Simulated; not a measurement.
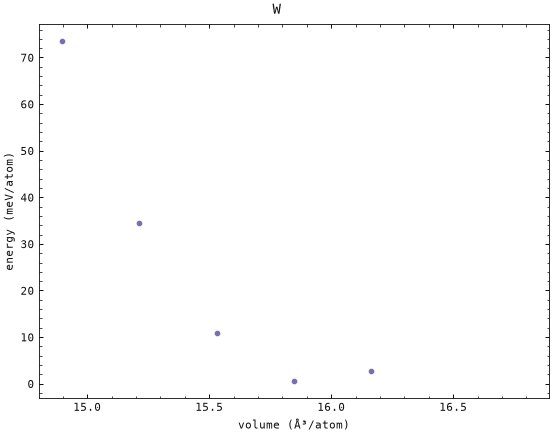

Plotted: energy against volume for W, space group Im-3m (No. 229).

Starting cell:
```cif
data_structure
_symmetry_space_group_name_H-M 'P 1'
_symmetry_Int_Tables_number 1
_cell_length_a 2.7407
_cell_length_b 2.7407
_cell_length_c 2.7407
_cell_angle_alpha 109.471
_cell_angle_beta 109.471
_cell_angle_gamma 109.471
_cell_volume 15.85
loop_
_atom_site_label
_atom_site_type_symbol
_atom_site_fract_x
_atom_site_fract_y
_atom_site_fract_z
_atom_site_occupancy
W1 W 0.00000 0.00000 0.00000 1
```

Method: plane-wave DFT, no spin polarisation; energies at scaled volumes of the given cell, shape and fractions fixed, counted from the fit's minimum, third-order Birch-Murnaghan fit. Level: BLYP with D4.

```json
{"setting": "k mesh", "value": "12×12×12"}
{"setting": "occupations", "value": "Fermi–Dirac"}
{"setting": "smearing width", "value": "0.05 eV"}
{"setting": "potentials", "value": "built-in PAW"}
{"setting": "wave cutoff", "value": "420 eV"}
{"setting": "density cutoff", "value": "1680 eV"}
```

The points at volume 16.48 Å³/atom and 16.80 Å³/atom are left out of the plot. What values does the calculation give there?

| volume (Å³/atom) | energy (meV/atom) |
| --- | --- |
| 16.48 | 15.91 |
| 16.80 | 39.12 |

Caveats: the functional was run on potentials made for another functional.

The BLYP+D4 equation of state behind this took 5.7 s of wall time on 2 threads of Arm Neoverse V1. The host was shared with other jobs. The program was a development build.
